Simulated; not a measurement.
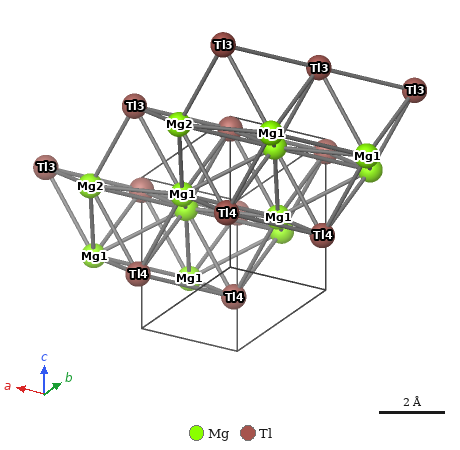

Reference structure: a symmetric starting cell of MgTl (made from another compound by putting Tl in place of Ga). The picture is a ball-and-stick view of the cell of the calculation, repeated 2 × 2 × 1 with one cell outlined, seen from a free direction.

These are results of an electronic-structure code, DFT PBEsol, scalar-relativistic, plane waves, PAW, not measurements. Set-up: plane-wave cutoff 420 eV; k-point mesh 12 × 8 × 8; occupations gaussian; smearing width 0.1 eV; no spin polarisation.

The variant: All lengths are scaled by +2.9 % (volume +9.0 %), the atoms keeping their fractional coordinates. No relaxation follows. The starting cell wasn't computed here and needn't be at equilibrium, so the pressure needn't be due to the change alone.

The input:
```yaml
crystal:
  lattice:
    - [3.5207506312, 0.0, 0.0]
    - [0.0, 5.5607808811, 0.0]
    - [0.0, 0.0, 5.2321742973]
  atoms:
    - { symbol: Mg, position: [0.5, 0.0, 0.407459] }
    - { symbol: Mg, position: [0.0, 0.5, 0.592541] }
    - { symbol: Tl, position: [0.0, 0.0, 0.917496] }
    - { symbol: Tl, position: [0.5, 0.5, 0.082504] }
basis:
  ecutwfc: 420
kpoints:
  mp_grid: { grid: [12, 8, 8] }
hamiltonian:
  xc: pbesol
scf:
  occupations: { method: gaussian, width: 0.1 }
output:
  forces: true
  stress: true
  eigenvalues: true
  populations: true
```

Q: What is the effect?

A: The pressure is −1.5 GPa (not all of it need come from the change, since the unchanged cell can be under pressure at this level too). The principal stresses (compression positive) are −0.9 GPa along b and −1.8 GPa across it. The largest forces, 0.18 eV/Å, act on Tl3 and Tl4; on Tl3 it points along −c. Some distances before and after: Mg–Mg 3.421 → 3.521 Å, Tl–Tl 3.421 → 3.521 Å, Mg–Mg 3.333 → 3.430 Å, Tl–Tl 3.306 → 3.402 Å. The space group stays Pmmn (No. 59).

The changed structure in the same view:

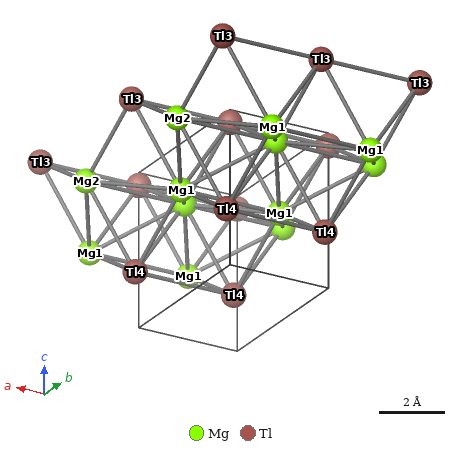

The PBEsol single point behind this (4 atoms in its input) took 26 s (wall time) on one thread (processor not recorded). The program was a development build.
